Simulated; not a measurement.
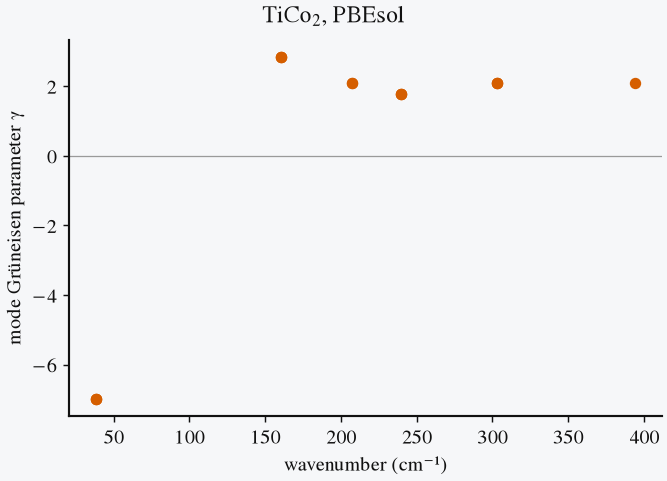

The plot gives the computed mode Grüneisen parameters against frequency for TiCo₂, space group Fd-3m (No. 227).

The given structure:
```
CELL_PARAMETERS angstrom
0.00000 3.28071 3.28071
3.28071 0.00000 3.28071
3.28071 3.28071 0.00000
ATOMIC_POSITIONS crystal
Ti 0.50000 0.50000 0.50000
Ti 0.75000 0.75000 0.75000
Co 0.12500 0.12500 0.12500
Co 0.62500 0.12500 0.12500
Co 0.12500 0.12500 0.62500
Co 0.12500 0.62500 0.12500
```

Method: mode Grüneisen parameters, minus d ln(frequency) over d ln(volume), from cells at 0.98 and 1.02 times the rest volume with shape and atoms relaxed, modes matched by rank; plane waves with PAW datasets, Γ-centred k mesh. Level: PBEsol, no spin polarisation.

```
       setting            value
   wave cutoff           420 eV
        k mesh         10×10×10
   occupations      Fermi–Dirac
smearing width          0.15 eV
 phonon method  linear response
        q mesh            1×1×1
```

> What range do the mode Grüneisen parameters cover, and does any mode soften under pressure?

They run from −6.98 to 2.84; 3 of the 15 modes have negative values and soften under compression.

Note: metal sensitive to the k mesh; no spin polarisation, a magnetic state may lie lower.

Wall-clock times: PBEsol single point (2 runs, 6 atoms), 5.2 to 7.7 s each; PBEsol cell relaxation (6 atoms), 23 s; PBEsol phonon run (3 runs), 2.8 to 4.5 min each. They ran on 2 threads of Arm Neoverse V2 or virtual AMD Turin (Zen 5). This isn't a like-for-like benchmark. The hosts were shared, so the times are rough. The program was a development build.
